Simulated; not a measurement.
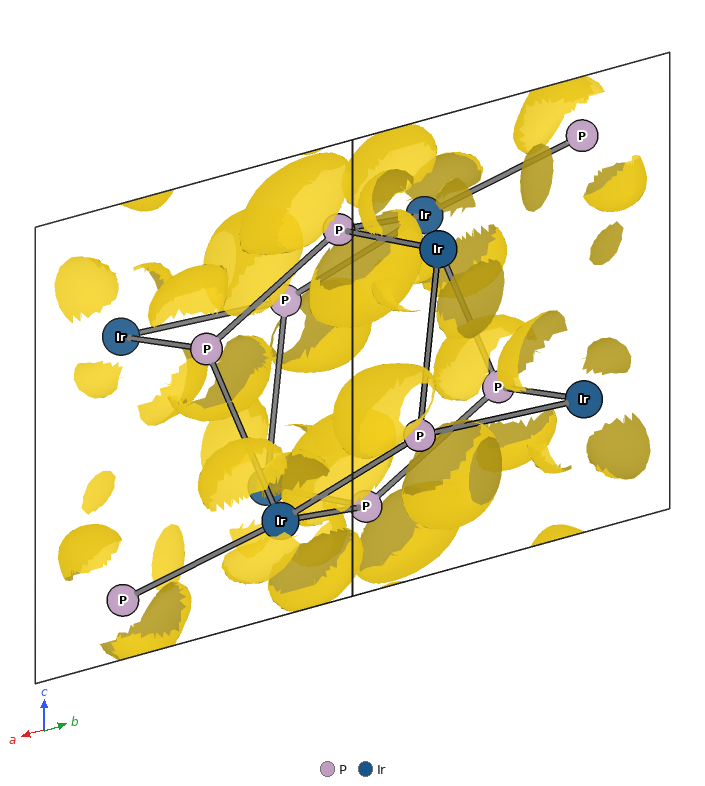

*P2Ir. Where the extra electron sits when 1 electron is added to the 12-atom cell of the calculation (uniform compensating background, atoms fixed); the change of density for each carrier, counted positive where the carrier is: yellow surfaces at +0.01, none at −0.01 1/Å³, in the conventional cell seen along [110] (the regions close to the nuclei are left out). Cores are masked to 0.8 Å (P) and 0.9 Å (Ir).*

Space group P2_1/c; the calculation finds a residual pressure of about 3 GPa at this fixed cell. The cell comes from a database of computed structures, not from a measurement.

Level of theory: DFT PBE, scalar-relativistic, plane waves, PAW.

Core electrons are frozen (PAW), so the fields are smoothed inside the atomic spheres.

The calculation's input:

```
crystal:
  lattice:
    - [5.7723350975, 0.0, 0.0]
    - [0.0, 5.80673151, 0.0]
    - [-2.1284997265, 0.0, 5.4731408836]
  atoms:
    - { symbol: P, position: [0.1580067, 0.88188186, 0.87028772] }
    - { symbol: P, position: [0.8419933, 0.38188186, 0.62971228] }
    - { symbol: P, position: [0.8419933, 0.11811814, 0.12971228] }
    - { symbol: P, position: [0.1580067, 0.61811814, 0.37028772] }
    - { symbol: P, position: [0.33432299, 0.37720527, 0.18854639] }
    - { symbol: P, position: [0.66567701, 0.87720527, 0.31145361] }
    - { symbol: P, position: [0.66567701, 0.62279473, 0.81145361] }
    - { symbol: P, position: [0.33432299, 0.12279473, 0.68854639] }
    - { symbol: Ir, position: [0.27186641, 0.49883041, 0.79157869] }
    - { symbol: Ir, position: [0.72813359, 0.99883041, 0.70842131] }
    - { symbol: Ir, position: [0.72813359, 0.50116959, 0.20842131] }
    - { symbol: Ir, position: [0.27186641, 0.00116959, 0.29157869] }
total_charge: -1.0
basis:
  ecutwfc: 420
  fft_grid_basis: typed
kpoints:
  mp_grid: { grid: [6, 6, 6] }
hamiltonian:
  xc: pbe
  pseudopotentials: { kind: paw }
scf:
  occupations: { method: gaussian, width: 0.05 }
output:
  forces: true
  stress: true
  eigenvalues: true
  bader: true
  write_density: true
  volumetric_format: npy
```

Run with:

```sh
dft run input.yaml --threads 4 --pin off --max-ram 8192MiB --backend cpu --events-out ev --progress --plain --runs-dir out
```

The picture shows the conventional cell (a = 5.77 Å, b = 5.81 Å, c = 5.87 Å, α = 90.00°, β = 111.25°, γ = 90.00°).

Q: Where does the doped charge go?

A: Summed over atomic cells sized by the Bader volumes, the added electron divides as P about 65 % and Ir about 35 %; these cells fill 65 % (P) and 35 % (Ir) of the volume, so no element is strongly preferred.
Over the whole cell, outside the cores, it is densest at the edge of the masked core of Ir.
The counter-flow of charge adds up to under 0.1 e for each carrier.
These are shares of the net change, screening included; the states that take the carrier can be more concentrated.
This is very heavy doping, far beyond the dilute limit.

Run times: 86 s (electron) and 89 s (base cell), on 4 threads of Arm Neoverse N1, on a shared host.
